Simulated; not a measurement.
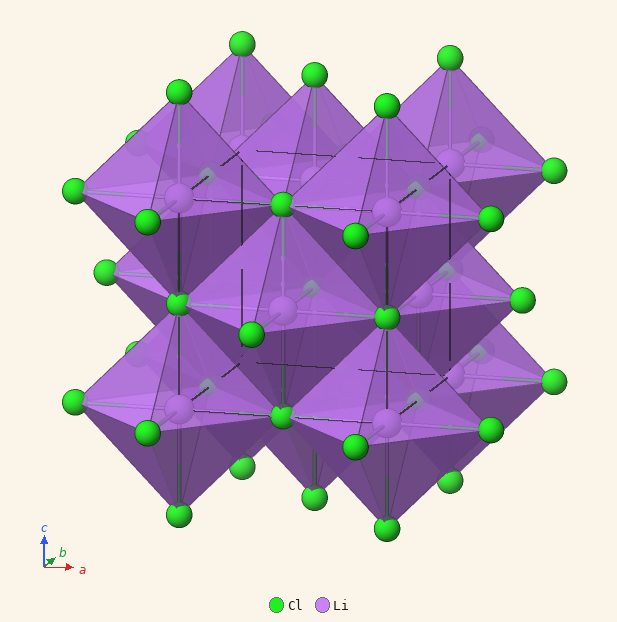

We look at a polyhedral model of the crystal slightly off an axis. The lines enclose the drawn cell (a repeat of the simulation cell); boundary atoms appear with their images. A few atoms beyond the faces are included.

LiCl, a = 5.11 Å, b = 5.24 Å, c = 5.11 Å, α = 90.00°, β = 90.00°, γ = 90.00°.

Computational set-up: unnamed code, DFT, HSE06, plane waves, PAW, an energy cutoff of 420 eV, k-points about 0.35 Å⁻¹ apart, no spin polarisation.

**Is the electronic structure metallic or gapped?**

An insulator at this level, with a gap of 7.59 eV, direct.

**What is the pressure at this volume?**

The computed pressure is -0.7 GPa (stretched: it would shrink).

The structure comes from a structure based on an entry of the Crystallography Open Database. The cell was then strained or its atoms displaced on purpose. It went into a calculation with the program.

The HSE06 single point behind this (2 atoms in its input) needed 11 s of wall time on 4 threads of Arm Neoverse V2, with a peak memory of 0.87 GiB. The host was shared with other jobs. The program was a development build.
